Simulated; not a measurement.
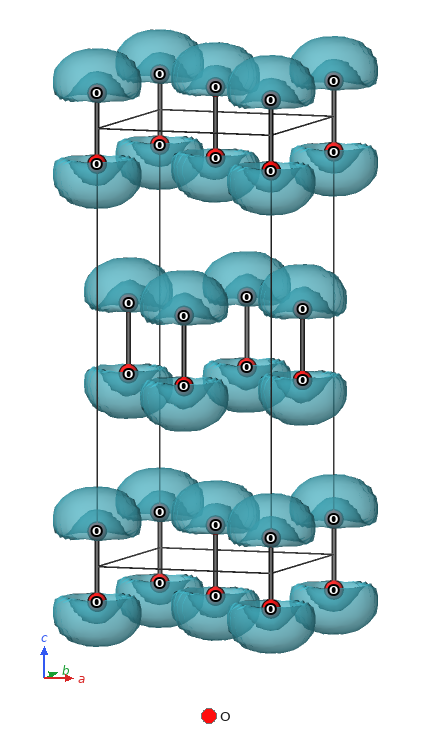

Figure. O. Isosurface of the electron localisation function at 0.8 (cyan), seen slightly off an axis. Only the valence region is drawn (cores and ρ < 0.01 e/Å³ removed). Sticks mark near contacts.

Space group Fmmm; not relaxed (largest force 0.8 eV/Å); computed pressure about 14 GPa in this cell.

Theory: DFT LDA, scalar-relativistic, plane waves, PAW.

In a PAW calculation such maps are meaningful between the atoms, not at the nuclei.

```yaml
crystal:
  lattice:
    - [3.06502, 0.00000, 0.00000]
    - [0.00000, 3.08493, 0.00000]
    - [0.00000, 0.00000, 7.30843]
  atoms:
    - { symbol: O, position: [0.00000, 0.00000, 0.08085] }
    - { symbol: O, position: [0.50000, 0.50000, 0.08085] }
    - { symbol: O, position: [0.50000, 0.00000, 0.58085] }
    - { symbol: O, position: [0.00000, 0.50000, 0.58085] }
    - { symbol: O, position: [0.50000, 0.00000, 0.41915] }
    - { symbol: O, position: [0.00000, 0.50000, 0.41915] }
    - { symbol: O, position: [0.00000, 0.00000, 0.91915] }
    - { symbol: O, position: [0.50000, 0.50000, 0.91915] }
```

### Where are the electrons localised?

At this value the surface marks out eight lobes on O, pointing away from the bonds (lone pairs, which may merge into one lobe), counted in one cell of 8 atoms. Regions shared between cells count once.

Values along some short contacts:
O–O (1.18 Å): the ELF peaks at about 0.75 between the atoms.

### Does the calculation make it a metal, or give it a gap?

It is metallic or semimetallic at this level of theory: no gap opens.

Time and hardware: the LDA single point behind this (2 atoms in its input) took 19 s of wall time on one thread of AMD EPYC 7R43 (Zen 3), with a peak memory of 0.65 GiB. The command was `dft run input.yaml --threads 1 --pin off --max-ram 2048MiB --backend cpu --events-out ev --progress --plain --runs-dir out`. The host was shared with other jobs. The program was a development build.
